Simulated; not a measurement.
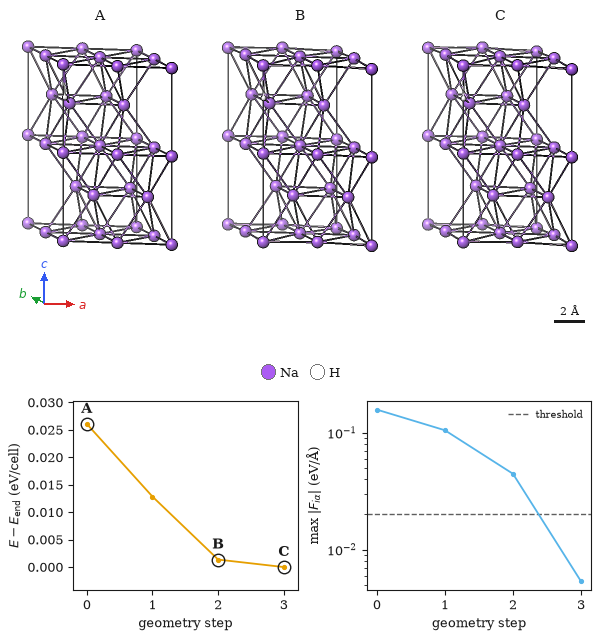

Frames of a relaxation of a defect cell of composition Na$_{16}$H, marked on the history of the run. Style: ball-and-stick. Shown: the cell of the calculation, slightly off an axis.

Case: H interstitial, charge +0, atoms relaxed.

These are results of an electronic-structure code, DFT PBE, scalar-relativistic, plane waves, PAW, not measurements. Settings: plane-wave cutoff 420 eV; k-point mesh 4 × 4 × 2; occupations gaussian; smearing width 0.1 eV; no spin polarisation; atoms relaxed in a fixed cell; force threshold 0.02 eV/Å; at most 60 steps.

Describe the path.

The H atom moves most: 0.13 Å along [−3 −1 −1]. By element the largest moves are H 0.13 Å, Na 0.09 Å. The cell stays as it was. Near-neighbour distances that change, for instance: H–Na 2.408 → 2.233 Å, Na–Na 3.730 → 3.624 Å, Na–Na 3.753 → 3.822 Å, Na–Na 3.753 → 3.683 Å. Bond angles that change, for instance: Na–H–Na 107.1° → 111.1°, Na–H–Na 111.7° → 107.8°, Na–H–Na 108.1° → 111.2°. Over 3 geometry steps the energy falls by 26.1 meV per cell of the calculation. Largest force component: 0.16 eV/Å at the start, 0.0053 eV/Å at the end. From step 0 to 2: the H atom moves most (0.10 Å), energy −24.7 meV per cell of the calculation. From step 2 to 3: a Na atom moves most (0.04 Å), energy −1.4 meV per cell of the calculation.

```json
{"step": "0", "E − E(0), meV/atom": "0.00", "largest force component, eV/Å": "0.1577"}
{"step": "1", "E − E(0), meV/atom": "-0.78", "largest force component, eV/Å": "0.1050"}
{"step": "2", "E − E(0), meV/atom": "-1.45", "largest force component, eV/Å": "0.0445"}
{"step": "3", "E − E(0), meV/atom": "-1.53", "largest force component, eV/Å": "0.0053"}
```

Limits of the set-up: the periodic images lie only 7.5 Å apart, so the values are limited by the cell's size.

Time and hardware: the PBE relaxation behind this (17 atoms in its input) took 70 s of wall time on 4 threads of AMD EPYC 7B13 (Zen 3), with a peak memory of 1.8 GiB. Launch command: `dft run input.yaml --threads 4 --pin off --max-ram 8192MiB --backend cpu --events-out ev --progress --plain --runs-dir out`. The host was shared, so the time is rough. The program was a development build.
